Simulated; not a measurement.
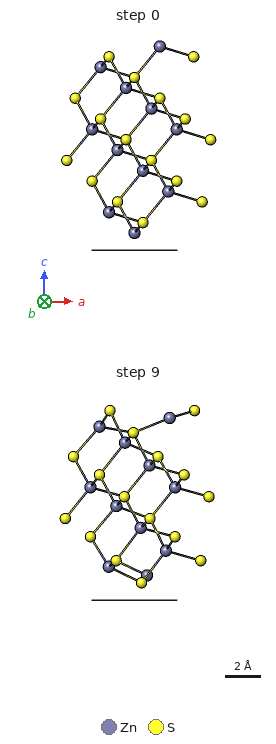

The structure of a slab of composition Zn10S9 (cut from the F-43m phase) before (top) and after (bottom) a relaxation, at one scale.

The picture is a ball-and-stick view of the cell of the calculation, outlined in the plane, without the vacuum (origin shifted), seen along the b axis.

Case: (2 1 0) slab, atoms relaxed. The slab is the (2 1 0) face of ZnS.

These are results of DFT PBEsol, scalar-relativistic, plane waves, PAW, not measurements. Set-up: plane-wave cutoff 420 eV; k-point mesh 6 × 5 × 1; occupations gaussian; smearing width 0.05 eV; no spin polarisation; dipole correction; atoms relaxed in a fixed cell; force threshold 0.02 eV/Å; at most 60 steps.

What changed between the two?

Answer. Over 9 geometry steps the energy falls by 1.406 eV per cell of the calculation. Largest force component: 0.63 eV/Å at the start, 0.014 eV/Å at the end. The largest moves relative to the structure's centre, 1.12 Å, are those of Zn atoms. By element the largest moves are Zn 1.12 Å, S 0.24 Å. The cell stays as it was. Some distances before and after: S–Zn 2.319 → 2.391 Å, S–Zn 2.319 → 2.368 Å, S–Zn 2.319 → 2.275 Å, S–Zn 2.319 → 2.298 Å. Among the angles between lasting bonds that change: Zn–S–Zn 109.5° → 74.3°, Zn–S–Zn 109.5° → 80.6°, Zn–S–Zn 109.5° → 126.5°.

The PBEsol relaxation behind this (19 atoms in its input) took 28 min (wall time) on 2 threads of AMD EPYC 7R43 (Zen 3), with a peak memory of 2 GiB. Command: `dft run input.yaml --threads 2 --pin off --max-ram 5120MiB --backend cpu --events-out ev --progress --plain --runs-dir out`. The host was shared with other jobs. The program was a development build.
